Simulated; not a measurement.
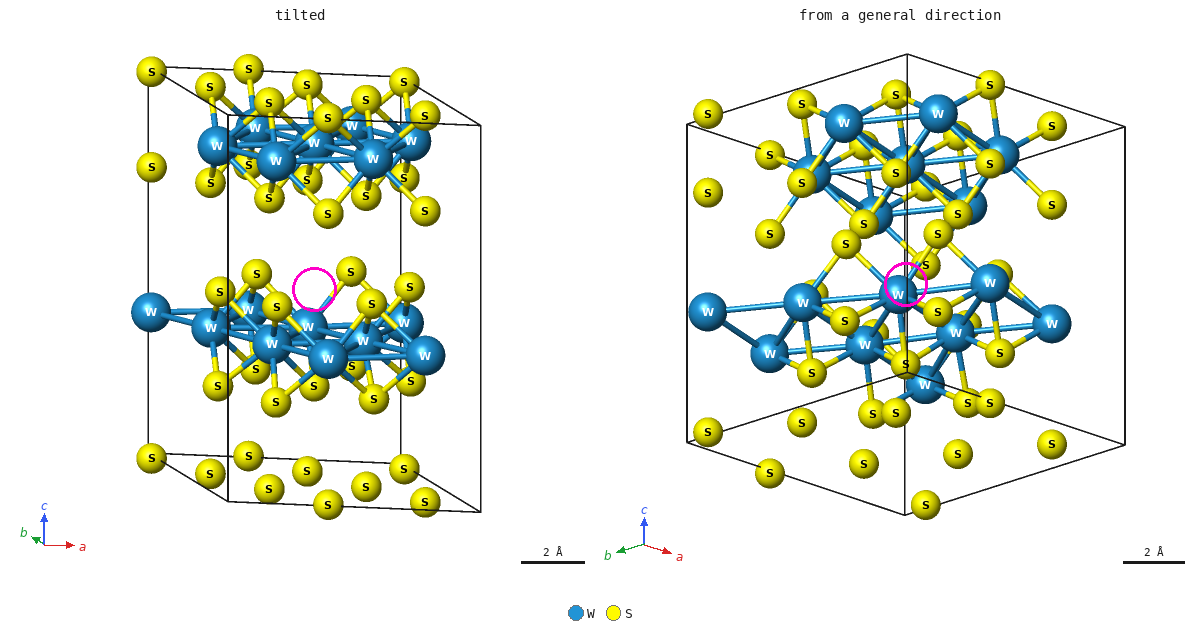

The crystal in a ball-and-stick representation, seen slightly off an axis and from a general direction. The lines enclose the supercell; boundary atoms appear with their images. The host is WS₂, in a cell of 42 sites, and the cell carries a charge of -1. A ring marks the defect's site.

Question: Spot the defect.

Answer: A sulfur vacancy. Around the empty site lie three W at about 2.3 to 2.4 Å.

Computational set-up: unnamed code, DFT PBEsol, scalar-relativistic, plane waves, PAW, 420 eV cutoff, a 2×2×2 k-point grid, Gaussian smearing of 0.01 eV, collinear spins.

Question: Is there a net spin in the supercell?

Answer: Yes, a net moment of 0.2 μB per cell in this solution, though bands are partly filled on the k-mesh, so it needn't be a moment of the defect.

The atoms were relaxed in the host's cell with DFT PBEsol, scalar-relativistic, plane waves, PAW.

Time and hardware: the PBEsol relaxation behind this (41 atoms in its input) needed 3.8 min of wall time on 4 threads of Arm Neoverse V1, with a peak memory of 4.4 GiB. The machine was shared, and the program was a development build.
